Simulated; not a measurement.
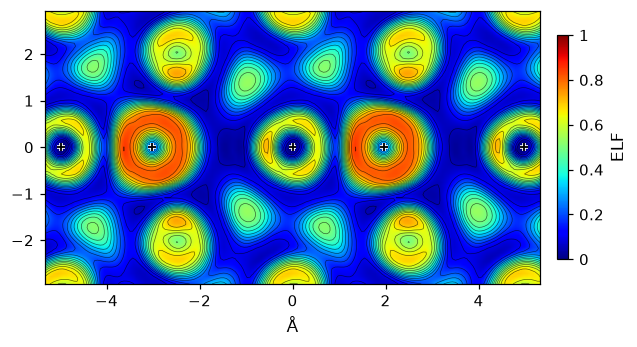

The electron localisation function on a plane through atoms (crosses mark nuclei in the plane).

Method: DFT r2SCAN, scalar-relativistic, plane waves, PAW.

Candidates:
A. TiO, a = 4.98 Å, b = 4.98 Å, c = 2.87 Å, α = 90.00°, β = 90.00°, γ = 120.00°. Space group P-62m; a structure from a database of computed crystals, not necessarily the ambient phase; computed without spin polarisation.
B. ZrGeS, a = 3.63 Å, b = 3.63 Å, c = 8.02 Å, α = 90.00°, β = 90.00°, γ = 90.00°. Space group P4/nmm.
C. MnAl12, a = 7.40 Å, b = 7.40 Å, c = 7.40 Å, α = 90.00°, β = 90.00°, γ = 90.00°. Space group Im-3; a structure from a database of computed crystals, not necessarily the ambient phase; spin-polarised.

Which system is this?

Answer. Candidate A: TiO on the (011) plane of the conventional cell, which holds Ti and O. Ti–O (1.96 Å): the ELF peaks at about 0.85 in the valence shell of O, 0.6 Å from its nucleus, and is about 0.20 at the midpoint (no shared electron pair shows on this line).

Timing: 3 timed runs behind this (inputs of 6 to 13 atoms) needed 67 s to 2.7 min of wall time each, on 1 to 4 threads of various AMD EPYC, Arm Neoverse and Intel Xeon processors. The hosts were shared, and the program was a development build.
